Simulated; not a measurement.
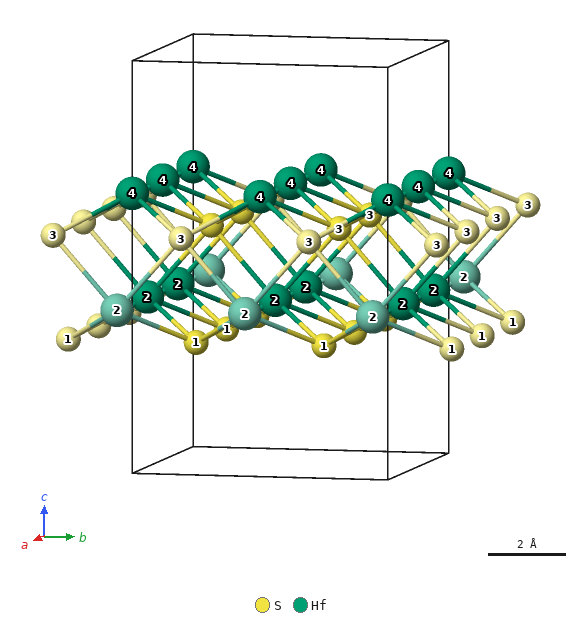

*The input geometry (ball-and-stick view of the 2 × 2 repeat of the cell, with the vacuum cut short, seen slightly off an axis; neighbours outside the cell are drawn fainter; atoms are numbered from 1 in the order of the input). An atom can appear more than once, as a periodic image.*

Near neighbours in the periodic cell (some may lie outside the picture): S has 4 Hf at 2.61 Å; Hf has 6 S at 2.59 to 2.61 Å; S has 6 Hf at 2.59 to 2.61 Å; Hf has 4 S at 2.61 Å.

## Single-point calculation of HfS

HfS (slab, 4 atoms in the cell), computed with DFT PBE, scalar-relativistic, plane waves, PAW, PAW set soft_1, no spin polarisation.

The structure derives from a Materials Project entry. Figures and captions count atoms from 1; the log counts them from 0 in places.

### Log
```
Engine: dft, x86_64-unknown-linux-gnu
Pseudopotentials: kind: paw
Pseudopotential: S, paw, valence charge 6, recommended cutoff 420 eV (normal), [file]
Pseudopotential: Hf, paw, valence charge 26, recommended cutoff 420 eV (normal), [file]
Functional definition: PBE
  parameter kappa = 0.804
  parameter beta = 0.06672455060314922
  exchange = pbe_x(kappa = kappa, mu = beta*pi^2/3)
  correlation = pbe_c(beta = beta)
Crystal: 4 atoms, lattice volume = 227.470 Å³
Basis set: ecut = 420 eV, 4445 PW (Γ), exchange–correlation on 48×48×270 points (8 copies of the dense FFT grid, shifted against one another)
Bands: 39, of which v1, the nominal top of the filled ones, is band 32 counted from 1 (31 counted from 0)
Symmetry: 4 space group operations
Space group: Pmm2 (ITA 25), of the structure as read, at distance tolerance 6.1e-5 Å
k-points: 25 of 64
Non-local potential: S, projectors of the file, l = 0: 2, l = 1: 2, l = 2: 1
Non-local potential: Hf, projectors of the file, l = 0: 3, l = 1: 2, l = 2: 2, l = 3: 3
PAW form: soft (Blöchl's): semilocal exchange-correlation on the pseudo side does not see the compensation charge
PAW one-centre angular grid: S, 110 points (default); XC on 64 Gauss nodes
PAW one-centre angular grid: Hf, 590 points (default); XC on 64 Gauss nodes
Initial density: superposition of atomic densities (neutral atoms: chi_scale 0, normalization atom)
Initial wavefunctions: pseudopotential atomic-orbital guess
Functional: x = pbe(κ = 0.804, μ = 0.2195149727645171), c = pbe(β = 0.06672455060314922)
SCF iter   1: F=—  HF=-33253.297506 eV  |F-HF|=—  |Δ(HF+E_count)|=         —  Δρ=2.53e-2  dr2=6.11e0  ethr=3.10e-3  p=-0.000 e·Å  D=-2.72e-6 V/Å  ΔV_dip=0.00 eV  dr2_dipole=9.23e-1  V_vac-E_F(+/−)=5.32/5.32 eV  ⟨swp⟩=8.6  Hψ=4801  notcnv=0
efield: sawtooth ramp at fractional position 0.7866 (placed from the atoms, in the widest stretch of the axis that holds none; the zero of the levels goes with the place), width 0.0400; the density the first Hamiltonian is built on has a dipole p = -0.000 e·Å; the dipole correction subtracts the counter field D = -2.72e-6 V/Å, which shifts the + side's vacuum level by +0.00 eV against the − side's; the planar-averaged density in the ramp window peaks in size at 4.1e-6 e/Å³
preconditioner: auto → LDOS  [metal: Δε(μ)=0.028 eV  Ē_g=11.951 eV  σ=0.100 eV  W_gap=0.16  n_scr=40 (ndim 8)  ℏωp=17.1 eV  f_vac=0.609  D(μ)=2.81/eV (n_scr^D=8)  β→1.0]
SCF iter   2: F=—  HF=-33252.541689 eV  |F-HF|=—  |Δ(HF+E_count)|=   7.56e-1  Δρ=1.71e-2  dr2=1.21e0  ethr=3.10e-3  p=-0.082 e·Å  D=-6.49e-2 V/Å  ΔV_dip=1.26 eV  dr2_dipole=2.52e-1  V_vac-E_F(+/−)=5.02/3.76 eV  ⟨swp⟩=3.2  Hψ=2291  notcnv=0  defer=43
SCF iter   3: F=—  HF=-33252.425734 eV  |F-HF|=—  |Δ(HF+E_count)|=   1.16e-1  Δρ=9.51e-3  dr2=3.93e-1  ethr=1.90e-3  p=0.035 e·Å  D=2.78e-2 V/Å  ΔV_dip=-0.54 eV  dr2_dipole=2.53e-2  V_vac-E_F(+/−)=4.75/5.29 eV  ⟨swp⟩=3.7  Hψ=2192  notcnv=0  defer=47
SCF iter   4: F=—  HF=-33252.305996 eV  |F-HF|=—  |Δ(HF+E_count)|=   1.20e-1  Δρ=4.04e-3  dr2=6.79e-2  ethr=6.14e-4  p=0.012 e·Å  D=9.39e-3 V/Å  ΔV_dip=-0.18 eV  dr2_dipole=3.05e-4  V_vac-E_F(+/−)=4.73/4.92 eV  ⟨swp⟩=2.0  Hψ=1723  notcnv=0  defer=47
SCF iter   5: F=—  HF=-33252.290242 eV  |F-HF|=—  |Δ(HF+E_count)|=   1.58e-2  Δρ=1.33e-3  dr2=5.98e-3  ethr=1.06e-4  p=-0.001 e·Å  D=-6.51e-4 V/Å  ΔV_dip=0.01 eV  dr2_dipole=6.38e-5  V_vac-E_F(+/−)=4.72/4.70 eV  ⟨swp⟩=2.2  Hψ=1667  notcnv=0  defer=47
SCF iter   6: F=—  HF=-33252.289357 eV  |F-HF|=—  |Δ(HF+E_count)|=   8.85e-4  Δρ=4.49e-4  dr2=1.03e-3  ethr=9.35e-6  p=-0.001 e·Å  D=-5.83e-4 V/Å  ΔV_dip=0.01 eV  dr2_dipole=3.98e-5  V_vac-E_F(+/−)=4.71/4.70 eV  ⟨swp⟩=2.5  Hψ=1721  notcnv=0  defer=47
SCF iter   7: F=—  HF=-33252.289459 eV  |F-HF|=—  |Δ(HF+E_count)|=   1.02e-4  Δρ=1.75e-4  dr2=1.39e-4  ethr=1.62e-6  p=-0.003 e·Å  D=-2.69e-3 V/Å  ΔV_dip=0.05 eV  dr2_dipole=2.85e-5  V_vac-E_F(+/−)=4.70/4.65 eV  ⟨swp⟩=3.0  Hψ=1668  notcnv=0  defer=47
SCF iter   8: F=—  HF=-33252.289524 eV  |F-HF|=—  |Δ(HF+E_count)|=   6.47e-5  Δρ=6.89e-5  dr2=1.17e-5  ethr=2.17e-7  p=-0.003 e·Å  D=-2.15e-3 V/Å  ΔV_dip=0.04 eV  dr2_dipole=1.73e-7  V_vac-E_F(+/−)=4.70/4.66 eV  ⟨swp⟩=2.0  Hψ=1308  notcnv=0  defer=47
SCF iter   9: F=—  HF=-33252.289713 eV  |F-HF|=—  |Δ(HF+E_count)|=   1.90e-4  Δρ=2.08e-5  dr2=1.27e-6  ethr=1.82e-8  p=-0.003 e·Å  D=-2.07e-3 V/Å  ΔV_dip=0.04 eV  dr2_dipole=1.73e-7  V_vac-E_F(+/−)=4.70/4.66 eV  ⟨swp⟩=2.3  Hψ=1610  notcnv=0  defer=47
SCF iter  10: F=—  HF=-33252.289715 eV  |F-HF|=—  |Δ(HF+E_count)|=   1.56e-6  Δρ=7.55e-6  dr2=1.21e-7  ethr=1.99e-9  p=-0.003 e·Å  D=-2.09e-3 V/Å  ΔV_dip=0.04 eV  dr2_dipole=5.68e-10  V_vac-E_F(+/−)=4.70/4.66 eV  ⟨swp⟩=3.0  Hψ=1693  notcnv=0  defer=47
SCF iter  11: F=-33252.289715 eV  HF=-33252.289715 eV  |F-HF|=4.42e-8  |Δ(HF+E_count)|=   1.54e-7  Δρ=2.84e-6  dr2=1.59e-8  ethr=1.56e-10  p=-0.003 e·Å  D=-2.10e-3 V/Å  ΔV_dip=0.04 eV  dr2_dipole=9.85e-11  V_vac-E_F(+/−)=4.70/4.66 eV  ⟨swp⟩=15.5  Hψ=5366  notcnv=0
SCF 1 converged in 11 iterations: F = -33252.289715 eV  dr2 = 1.59e-8
  greatest PAW one-centre occupation: 0.998 electrons in one spin orbital (limit 2), on the Hf atom at site 1 (counted from 0), in its partial waves of l = 0
```

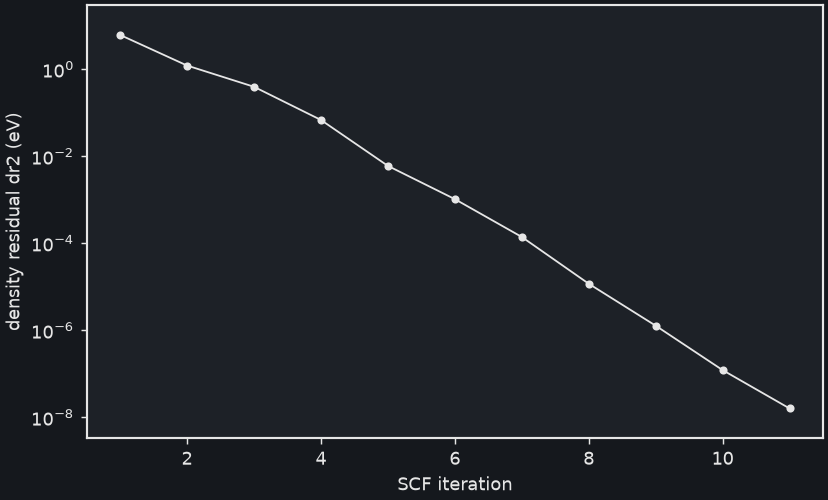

*Convergence of the self-consistent field: density residual dr2 against the SCF iteration.*

The residual falls at every step.

```
SCF converged after 11 iterations
Free energy (F): -33252.289715 eV
Harris-Foulkes:  -33252.289715 eV  (|F-HF|=4.42e-8)
Internal energy: -33252.279810 eV  (E = F + TS)
E sigma→0 (E₀):  -33252.284763 eV
Entropy (-TS):   -0.009905 eV (-2.476 meV/atom)
Fermi energy:    1.962456 eV
Dipole field:    D = -0.002114 V/Å  (p = -0.002657 e·Å, saw-weighted, corrected)
Work function:   Φ+ = 4.7009 eV   Φ− = 4.6599 eV
Levels:          The Fermi level and band energies are counted from a zero that moves with the ramp; work functions are not
--- Per-component energies (eV) ---
  E_band       = -966.946254
  E_kinetic    = 1027.081093
  E_local      = -67156.197714  (includes V_loc(G=0)·N_el)
  E_nonlocal   = 185.387479
  E_hartree    = 32890.797524
  E_xc         = -709.903789
  E_vxc        = -674.104101  (∫ρ·V_xc dr)
  E_paw        = -16608.669747  (= ΣΔE_a)
  E_vpaw       = -130.755139  (= ΣTr[D̂ρ^β])
  E_aug_tail   = 0.000167  (compensation charges beyond the density's cutoff)
  E_efield     = 0.000003  (sawtooth field / dipole correction)
  E_vefield    = 0.041552  (∫n·V_field dr)
  E_ewald      = 17119.225175
  E_smearing   = -0.009905  (= −TS)
  E_closure    = 0.000000  (closes the sum)
  Σ components = -33252.289715   (vs F -33252.289715, Δ=0.00e0)
--- Forces (eV/Å), atoms counted from 1 ---
  atom   1  S      0.00000000     0.00000000    -0.36911391
  atom   2  Hf     0.00000000     0.00000000     0.36833398
  atom   3  S      0.00000000     0.00000000    -0.02362174
  atom   4  Hf     0.00000000     0.00000000     0.02436996
  max |Σ_I F_I| component: 3.17e-5 eV/Å
--- Band table (eV; the first three rows and the last of 25) ---
  k-point 0: bands = ["-60.6871", "-60.6380", "-29.4716", "-29.3188", "-29.2369", "-29.2183", "-29.1905", "-29.0980", "-13.3472", "-11.8981", "-10.6469", "-10.6462", "-10.6452", "-10.6419", "-10.6240", "-10.6112", "-10.6028", "-10.6023", "-10.5774", "-10.5734", "-10.5667", "-10.5649", "-10.5371", "-10.5321", "-4.5308", "-2.3224", "-2.0703", "-1.5502", "-0.5549", "-0.4643", "-0.1380", "0.2239", "1.3617", "4.0064", "4.4173", "4.5955", "4.9281", "5.1138", "5.1663"]
  k-point 1: bands = ["-60.6861", "-60.6370", "-29.4665", "-29.3516", "-29.2343", "-29.2243", "-29.2150", "-29.0948", "-13.2120", "-11.8041", "-10.6486", "-10.6472", "-10.6413", "-10.6401", "-10.6271", "-10.6106", "-10.6039", "-10.6023", "-10.5772", "-10.5732", "-10.5682", "-10.5617", "-10.5340", "-10.5310", "-4.4725", "-2.9396", "-1.9584", "-1.6335", "-1.4849", "-0.6109", "0.5872", "0.8173", "1.5792", "3.6194", "4.0980", "4.2876", "4.6124", "4.8181", "5.3978"]
  k-point 2: bands = ["-60.6838", "-60.6346", "-29.4563", "-29.4275", "-29.3068", "-29.2263", "-29.2070", "-29.0872", "-12.8733", "-11.5601", "-10.6518", "-10.6461", "-10.6365", "-10.6346", "-10.6337", "-10.6121", "-10.6042", "-10.6011", "-10.5768", "-10.5763", "-10.5716", "-10.5574", "-10.5265", "-10.5179", "-4.5713", "-3.8675", "-2.6068", "-1.8926", "-1.3902", "-0.8758", "1.2348", "1.7380", "2.0311", "3.0413", "3.5062", "3.8933", "4.4416", "4.5222", "6.1332"]
  k-point 24: bands = ["-60.6720", "-60.6238", "-29.4894", "-29.4656", "-29.3807", "-29.3336", "-29.3220", "-29.2078", "-12.2643", "-11.1286", "-10.6392", "-10.6334", "-10.6289", "-10.6275", "-10.6203", "-10.6178", "-10.6009", "-10.5981", "-10.5941", "-10.5624", "-10.5503", "-10.5296", "-10.5252", "-10.4200", "-4.5580", "-4.0782", "-3.3438", "-3.0550", "-3.0257", "-0.9847", "0.9240", "3.1820", "3.2297", "3.8667", "5.2923", "5.3008", "6.1306", "6.4068", "6.6729"]
```

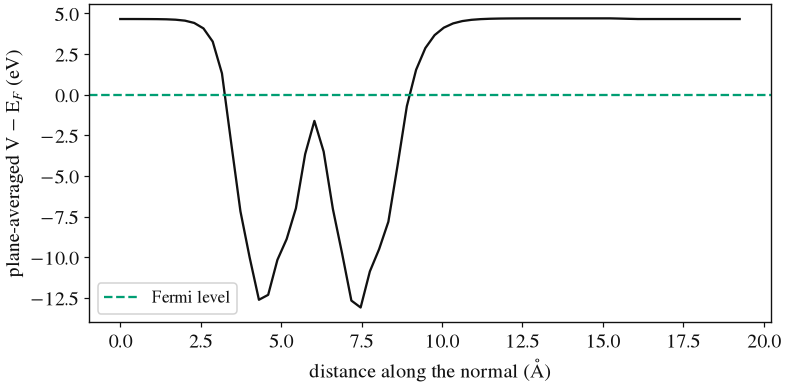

*Plane average of the electrostatic potential energy of an electron across the cell, from the Fermi level.*

The vacuum level lies 4.70 eV above the Fermi level on the upper side and 4.66 eV on the lower.

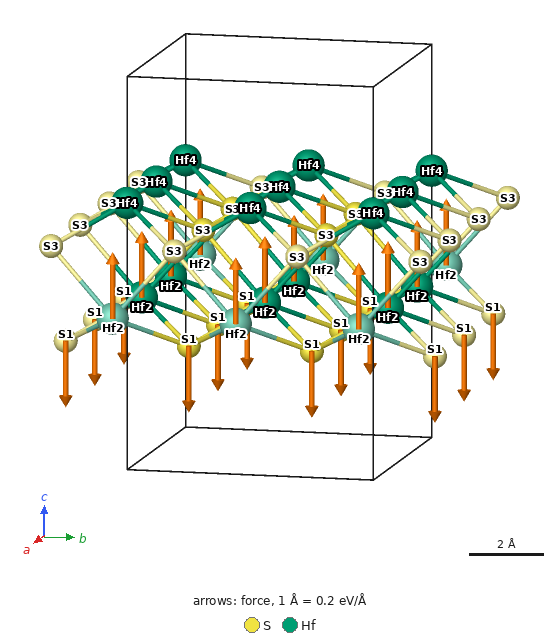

*Forces on the atoms as orange arrows (ball-and-stick view of the 2 × 2 repeat of the cell, with the vacuum cut short, seen slightly off an axis; neighbours outside the cell are drawn fainter; atoms are numbered from 1 in the order of the input); the smallest are left out.*

The largest act on S1 (0.37 eV/Å); Hf2 (0.37 eV/Å). The geometry is not a stationary point of this energy.

The run was set up as follows.

### The input
```yaml
crystal:
  lattice:
    - [3.398016759, 0.0, 0.0]
    - [0.0, 3.4519890625, 0.0]
    - [0.0, 0.0, 19.3923119651]
  atoms:
    - { symbol: S, position: [0.0, 0.5, 0.2062673088] }
    - { symbol: Hf, position: [0.5, 0.0, 0.2568503928] }
    - { symbol: S, position: [0.5, 0.5, 0.3567351659] }
    - { symbol: Hf, position: [0.0, 0.0, 0.4069814873] }
basis:
  ecutwfc: 420
kpoints:
  mp_grid: { grid: [8, 8, 1] }
hamiltonian:
  xc: pbe
  pseudopotentials: { kind: paw, paw: { folder: soft_1 } }
scf:
  occupations: { method: gaussian, width: 0.1 }
output:
  forces: true
  eigenvalues: true
efield:
  axis: 3
  dipole_correction: true
  ramp_width: 0.04
```

Launch command:
```bash
dft run input.yaml --threads 2 --pin off --max-ram 6144MiB --backend cpu --events-out ev --progress --plain --runs-dir out
```

### Results in brief

- outcome: converged
- electrons treated: 64
- free energy: −33252.2897 eV
- work function, top face: 4.70 eV
- work function, bottom face: 4.66 eV
- Fermi energy: 1.962 eV
- gap on the k-point mesh: none (metallic)
- work function (upper face): 4.70 eV
- largest force (length of the vector): 0.369 eV/Å
- hardware: 2 threads of Intel Xeon (Granite Rapids), 32 GiB of memory available, shared host
- wall time: 5.2 s (CPU time 10 s)
- peak memory: 0.52 GiB

### Remarks

Spin–orbit coupling is left out, which matters for Hf.
